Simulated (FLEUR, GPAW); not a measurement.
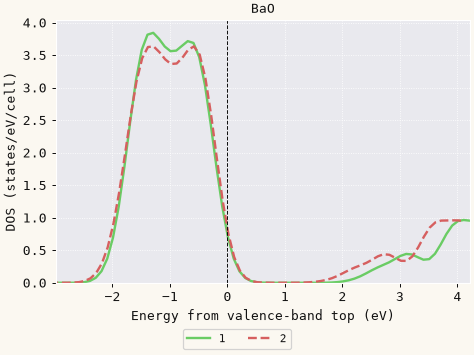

Total densities of states of rocksalt BaO, space group Fm-3m, 2 atoms in the primitive cell (cubic a = 5.500 Å), by two methods on the same cell. The DOS curves are built from the levels of the k mesh with Gaussians 0.55 eV wide, which also blur the band edges; ripples of that width can come from the mesh. Each is counted from its own valence-band top.

### Which curve is which? The methods: SCAN (FLEUR), LDA (GPAW).

1 is SCAN (FLEUR); 2 is LDA (GPAW). SCAN (FLEUR) gives a gap of 2.22 eV and LDA (GPAW) gives a gap of 1.79 eV.

Settings. SCAN (FLEUR): all-electron, no spin polarisation, no spin-orbit coupling, 8×8×8 k mesh, Fermi-Dirac smearing of 0.05 eV (FLEUR MaX-R8.1 (later development tree)). LDA (GPAW): the program's PAW data sets (release 1.2.1) made for this functional, no spin polarisation, no spin-orbit coupling, 8×8×8 k mesh, 800 eV cutoff, Fermi-Dirac smearing of 0.05 eV (GPAW).

Gaps are the smallest over all k points computed. The two runs differ in program as well. Spin-orbit coupling is left out, which matters for Ba. LDA, GGA and most meta-GGA functionals understate gaps. SCAN (FLEUR): the meta-GGA is that of a development version, with a GGA for the radial functions and cores and without core tails.

Wall time with 2 atoms in the input: LDA band structure in GPAW, 2 min on one thread of AMD EPYC 7R43 (Zen 3). The times give a sense of scale. The hosts were shared, so the times are rough.
